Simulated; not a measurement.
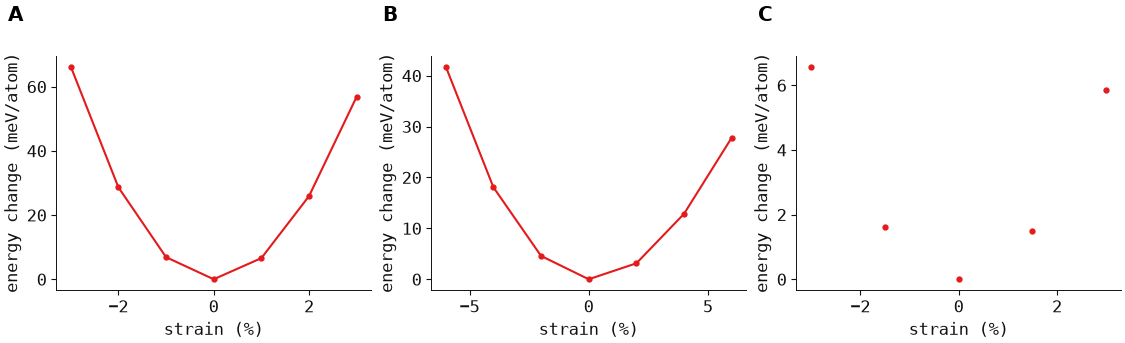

Each panel shows the energy change against strain for one of these solids: C, Fmmm (No. 69), 11.2 Å³/atom, strain kind biaxial ab; Cu, P6_3/mmc (No. 194), 12.0 Å³/atom, strain kind clamped c; InP, P6_3mc (No. 186), 26.5 Å³/atom, strain kind uniaxial a.

Calculation: energy, stress and cell of a relaxed crystal along a series of strains, atoms and what the cell freedom names relaxed within the symmetry; stress is positive in compression; plane waves with PAW datasets, Γ-centred k mesh; energies extrapolated to zero smearing. Level: PBE, no spin polarisation.

### Which panel belongs to which solid?

A is C (energy change from 0.00 meV/atom to 66.26 meV/atom); B is Cu (energy change from 0.00 meV/atom to 41.79 meV/atom); C is InP (energy change from 0.00 meV/atom to 6.58 meV/atom).

For C, limits of the calculation: a crossing between the sampled k points may be missed; given cell holds a small stress on this mesh; weakly bound, no dispersion correction.

For Cu, limits of the calculation: given cell holds a small stress on this mesh.

For InP, limits of the calculation: a crossing between the sampled k points may be missed.

Wall time of the runs: PBE single point (9 runs, 2 to 8 atoms), 3.7 to 30 s each; PBE cell relaxation (10 runs, 4 to 8 atoms), 20 s to 4.2 min each. They ran on one thread of various AMD EPYC, Arm Neoverse and Intel Xeon processors. This isn't a like-for-like benchmark. The hosts were shared, and the program was a development build.
